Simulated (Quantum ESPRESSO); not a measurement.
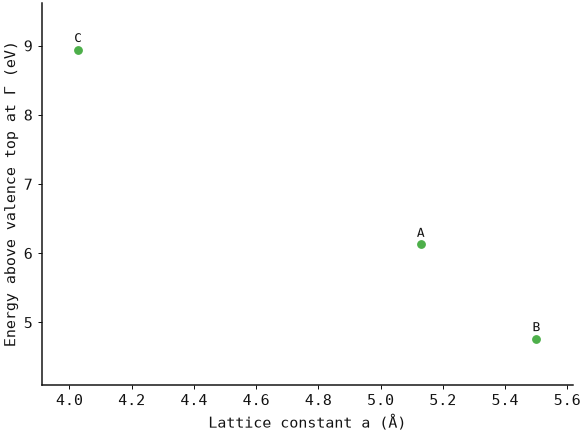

Lowest conduction level at Γ, counted from the valence-band top at Γ, for three rocksalt crystals against the lattice constant, each in its database cell. All by Quantum ESPRESSO with PBEsol, without spin-orbit coupling, no moments; potentials: PseudoDojo 0.4.1 SR PBEsol standard; GBRV 1.5 PBEsol.

Which letter is which compound? They are LiCl, LiF and LiBr.

Answer. A is LiCl; B is LiBr; C is LiF.

How does the value at Γ change from F to Br?

Answer. LiF 8.94, LiCl 6.13 and LiBr 4.77 eV: it falls at each step to the heavier element.

| compound | a (Å) | k mesh | Γ (eV) |
| --- | --- | --- | --- |
| LiF | 4.028 | 11×11×11 | 8.94 |
| LiCl | 5.130 | 9×9×9 | 6.13 |
| LiBr | 5.501 | 8×8×8 | 4.77 |

LDA, GGA and most meta-GGA functionals understate gaps. LiBr: spin-orbit coupling is left out, which matters for Br. The cells aren't all at rest for this functional, so they lie at different pressures.

Wall-clock times with 2 atoms in the input: PBEsol single point, 8 s on 2 MPI ranks; PBEsol band structure (2 runs), 12 to 25 s each on one thread. They ran on various Arm Neoverse and Intel Xeon processors. This isn't a like-for-like benchmark. The hosts were shared with other jobs, which can slow a run. The version of Quantum ESPRESSO was 7.5.
